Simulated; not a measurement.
KF

Input

```
crystal:
  lattice:
    - [0.0, 2.5817196783, 2.4849051904]
    - [2.4913594896, 0.0, 2.4849051904]
    - [2.4913594896, 2.5817196783, 0.0]
  atoms:
    - { symbol: K, position: [0.0, 0.0, 0.0] }
    - { symbol: F, position: [0.5, 0.5, 0.5] }
basis:
  ecutwfc: 520.0
kpoints:
  mp_grid: { grid: [8, 8, 8] }
hamiltonian:
  xc: lda
scf:
  occupations: { method: gaussian, width: 0.05 }
output:
  forces: true
  stress: true
  eigenvalues: true
  write_density: true
  write_potential: true
  elf: true
  volumetric_format: npy
```

Run with:

```sh
dft run input.yaml --threads 1 --pin off --max-ram 2048MiB --backend cpu --events-out ev --progress --plain --runs-dir out
```

Below, planes, directions and counts refer to the standardised cell (a = 3.52 Å, b = 3.52 Å, c = 5.16 Å, α = 90.00°, β = 90.00°, γ = 90.15°).

Space group Fmmm; changed on purpose from its base cell (normal strain along x -0.0350, normal strain along z -0.0375); computed pressure about 4 GPa in this cell.

These are results of DFT LDA, scalar-relativistic, plane waves, PAW, not measurements.

The density is the valence pseudo-density of a PAW calculation; it isn't the true density close to the nuclei.

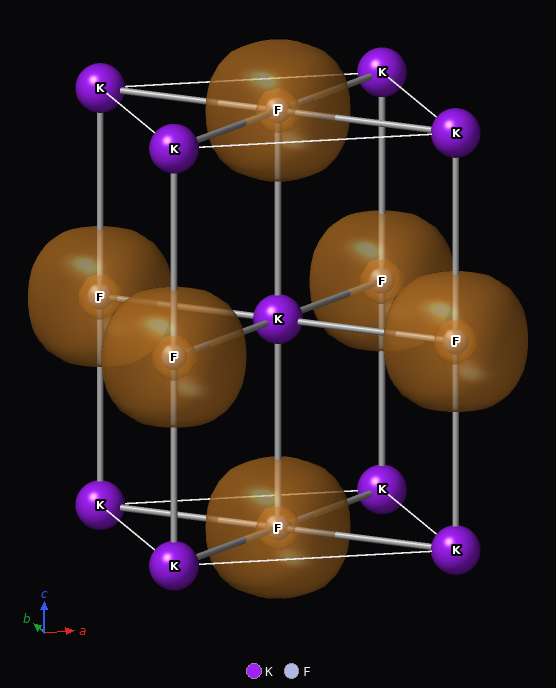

Figure 1. Isosurface of the electron localisation function at 0.65 (orange), seen slightly off an axis. Only the valence region is drawn (cores and ρ < 0.01 e/Å³ removed). Sticks mark near contacts.

### Identify the bonds, lone pairs and shells in this picture.

At this value the surface marks out two regions wrapped around F (the valence shell of each), counted in one cell of 4 atoms. Regions shared between cells count once.


K–F (2.48 Å): the ELF is about 0.05 at the midpoint (a closed-shell, largely ionic contact). K–F (2.58 Å): the ELF is about 0.05 at the midpoint (a largely ionic contact).

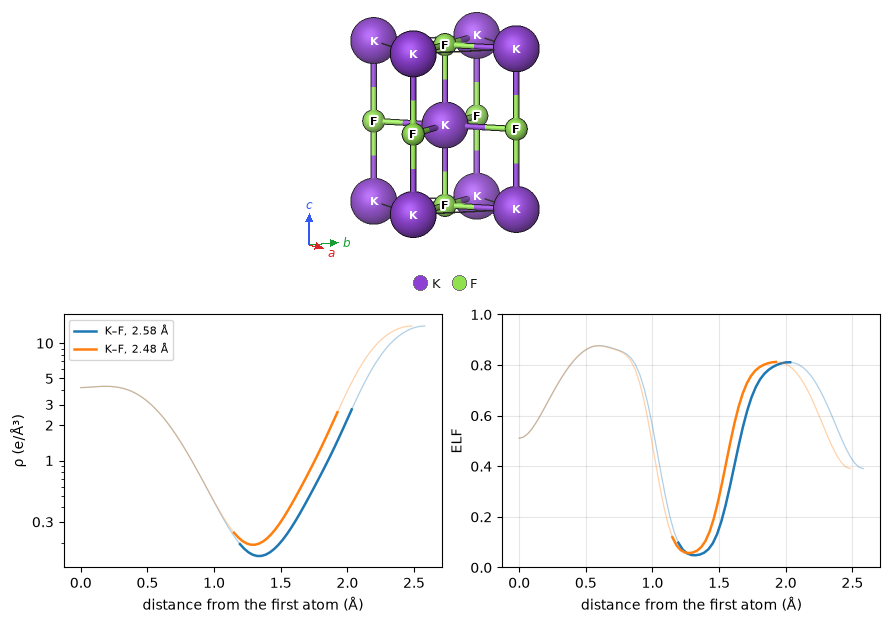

Figure 2. Valence charge density (pseudo) and electron localisation function along straight lines between neighbouring atoms. Thin, pale parts lie inside the atomic spheres. The structure is drawn too.

### What can be read from the curves?

K–F (2.58 Å): ρ is about 0.16 e/Å³ halfway; the ELF is about 0.05 at the midpoint (an ionic contact with no shared pair).
K–F (2.48 Å): ρ is about 0.2 e/Å³ halfway; the ELF is about 0.05 at the midpoint: an ionic contact with no shared pair.

### Does the calculation make it a metal, or give it a gap?

It is gapped, with a Kohn–Sham gap of 6.7 eV at the computed k-points, an upper bound to the gap of this method.

Timing: the LDA single point behind this (2 atoms in its input) needed 2.7 s of wall time on one thread of Arm Neoverse V2. The host was shared, so the time is rough. The program was a development build.
